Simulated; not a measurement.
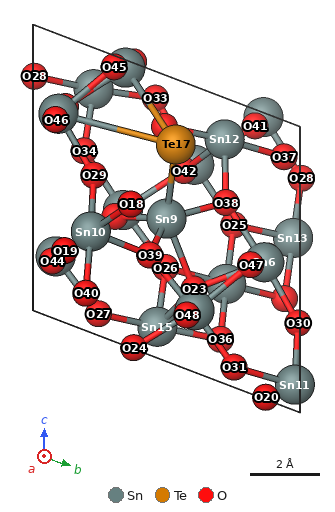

A defect cell of composition Sn$_{16}$TeO$_{31}$ (cell charge +1), before the relaxation. A ball-and-stick model of the cell of the calculation (origin shifted), seen along the a axis.

Case: Te on a O site (g), charge +1, atoms relaxed at the host's cell.

These are results of DFT PBE, scalar-relativistic, plane waves, PAW, not measurements.

Set-up: plane-wave cutoff 420 eV; k-point mesh 2 × 2 × 2; occupations gaussian; smearing width 0.01 eV; mesh shifted by (0.5, 0.5, 0.5); collinear spin; atoms relaxed in a fixed cell; force threshold 0.025 eV/Å; at most 45 steps.

```xyz
48
Lattice="4.8265 4.8284 6.4763 4.8265 -4.8284 -6.4763 -4.8265 4.8284 -6.4763" Properties=species:S:1:pos:R:3 pbc="T T T"
Sn    2.5389    2.4674   -8.0356
Sn    2.3200    2.3783   -4.8692
Sn    2.3200    2.3783   -1.6072
Sn    2.5389    2.4674    1.5593
Sn    2.4153    7.2257   -1.6139
Sn   -2.2666    2.3962   -4.9296
Sn    2.5599   -2.4322   -8.0231
Sn    7.2418    2.3974    1.6139
Sn    5.1107    3.8702   -3.2382
Sn   -0.0319    0.0458   -6.4669
Sn    0.0978   -0.0809   -3.2382
Sn    4.7947   -4.7826   -6.4858
Sn    0.0336    4.8471   -3.2382
Sn    0.0473    4.8666    0.0237
Sn    4.7793    0.0973   -3.2382
Sn    4.8738    0.0383   -0.0237
Te    0.6195    1.6627   -9.7145
O     1.4317    1.5067   -6.4450
O     1.4264    1.4710   -3.2382
O     1.4317    1.5067   -0.0313
O     1.4603    6.3490   -3.2382
O     1.5067    6.3241    0.0036
O     6.1051    1.8445   -3.2382
O     6.3333    1.4958   -0.0036
O    -0.8888    5.7466   -1.5974
O     3.8614    0.9897   -4.8655
O     3.8614    0.9897   -1.6109
O    -0.8888    5.7466   -4.8789
O     3.7592    5.6740   -1.5227
O     3.8823    5.7107    1.6873
O     3.8823    5.7107    4.7891
O     3.7592    5.6740   -4.9536
O     5.8868   -0.6861   -1.6603
O     0.9281    3.8931   -4.8507
O     0.9281    3.8931   -1.6256
O     5.8868   -0.6861   -4.8160
O     0.9496   -0.9377   -1.5705
O    -3.7749    3.7994   -5.0876
O     1.0516   -1.0290   -7.8650
O     0.9496   -0.9377   -4.9058
O     3.4834    3.3157    3.2382
O     3.3623    3.3408   -6.4249
O     3.2447    3.2763   -3.2382
O     3.3623    3.3408   -0.0515
O     3.2181   -1.3381   -3.2382
O    -1.3541    3.3281   -6.5288
O    -1.5019    3.3971   -3.2382
O     3.4724   -1.5003   -6.4239
```

Predict the outcome.

Answer. After 6 geometry steps the energy has fallen by 0.363 eV per cell of the calculation. The largest force component goes from 0.77 to 0.012 eV/Å. Sn9 moves most: 0.19 Å along [−1 0 −1]. Largest moves by element: Sn 0.19 Å, O 0.17 Å, Te 0.17 Å. The cell stays as it was. Among the contacts that change: Sn15–Te17 3.330 → 3.485 Å, Sn9–O23 2.257 → 2.155 Å, Sn5–Te17 3.516 → 3.588 Å, Sn1–O33 2.236 → 2.165 Å. Bond angles that change, for instance: O23–Sn9–O43 98.5° → 108.4°, O32–Sn8–O45 100.1° → 91.5°, Te17–Sn9–O43 114.9° → 107.9°.

The end point in the same view:

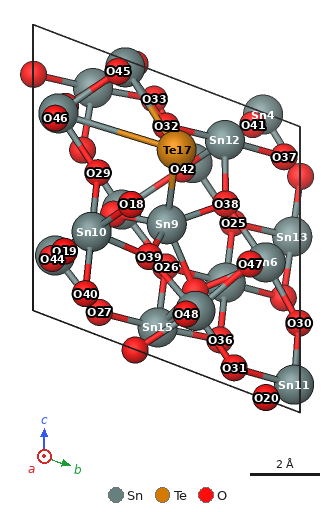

Limits of the set-up: the cell is charged, on a uniform background, and energies carry no finite-size correction.

Run time: the PBE relaxation behind this (48 atoms in its input) took 3 min of wall time on 4 threads of AMD EPYC 9R45 (Zen 5), with a peak memory of 3.5 GiB. The command was `dft run input.yaml --threads 4 --pin off --max-ram 10240MiB --backend cpu --events-out ev --progress --plain --runs-dir out`. The machine was shared, so the time is rough. The program was a development build.
